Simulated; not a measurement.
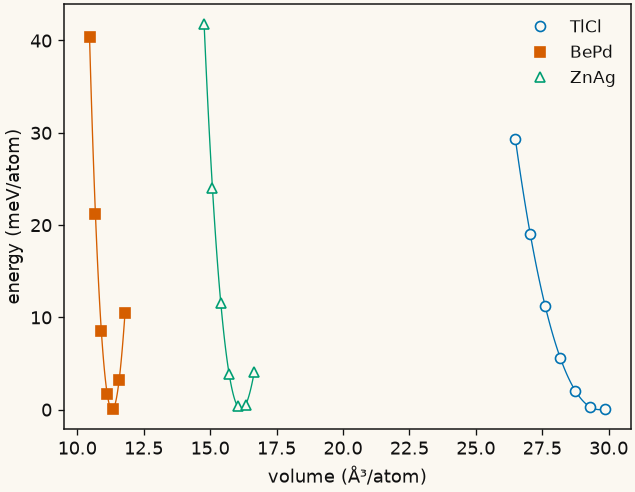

The plot gives the computed energy against volume, with one curve for each compound, for BePd, TlCl and ZnAg (all in space group Pm-3m (No. 221)).

Calculation: plane-wave DFT, no spin polarisation; energies at scaled volumes of the given cell, shape and fractions fixed, counted from the fit's minimum, third-order Birch-Murnaghan fit. Level: PBE.

occupations Fermi–Dirac; smearing width 0.05 eV; potentials built-in PAW; wave cutoff 420 eV; density cutoff 1680 eV.

Settings that differ: TlCl: k mesh 7×7×7; BePd: k mesh 9×9×9; ZnAg: k mesh 8×8×8.

**Order the curves by fitted equilibrium volume, smallest first.**

BePd 11.313, ZnAg 16.168, TlCl 29.655 Å³/atom.

**Order the curves by fitted bulk modulus, smallest first.**

TlCl 22.1, ZnAg 92.1, BePd 174.9 GPa.

Limits of the calculation: spin-orbit coupling left out, heavy elements (TlCl).

The computed values:

TlCl:
| volume (Å³/atom) | energy (meV/atom) |
| --- | --- |
| 26.49 | 29.33 |
| 27.05 | 18.98 |
| 27.62 | 11.18 |
| 28.18 | 5.61 |
| 28.74 | 2.06 |
| 29.31 | 0.29 |
| 29.87 | 0.11 |

BePd:
| volume (Å³/atom) | energy (meV/atom) |
| --- | --- |
| 10.46 | 40.36 |
| 10.68 | 21.16 |
| 10.91 | 8.50 |
| 11.13 | 1.66 |
| 11.35 | 0.08 |
| 11.57 | 3.18 |
| 11.80 | 10.49 |

ZnAg:
| volume (Å³/atom) | energy (meV/atom) |
| --- | --- |
| 14.77 | 41.83 |
| 15.09 | 24.01 |
| 15.40 | 11.54 |
| 15.72 | 3.84 |
| 16.03 | 0.35 |
| 16.35 | 0.54 |
| 16.66 | 4.04 |

Cost: 3 timed runs behind this (PBE equation of state; inputs of 2 atoms) took 5.4 to 19 s of wall time each, on 1 to 2 threads of Arm Neoverse V1 or Intel Xeon at 2.3 GHz. The hosts were shared, and the program was a development build.
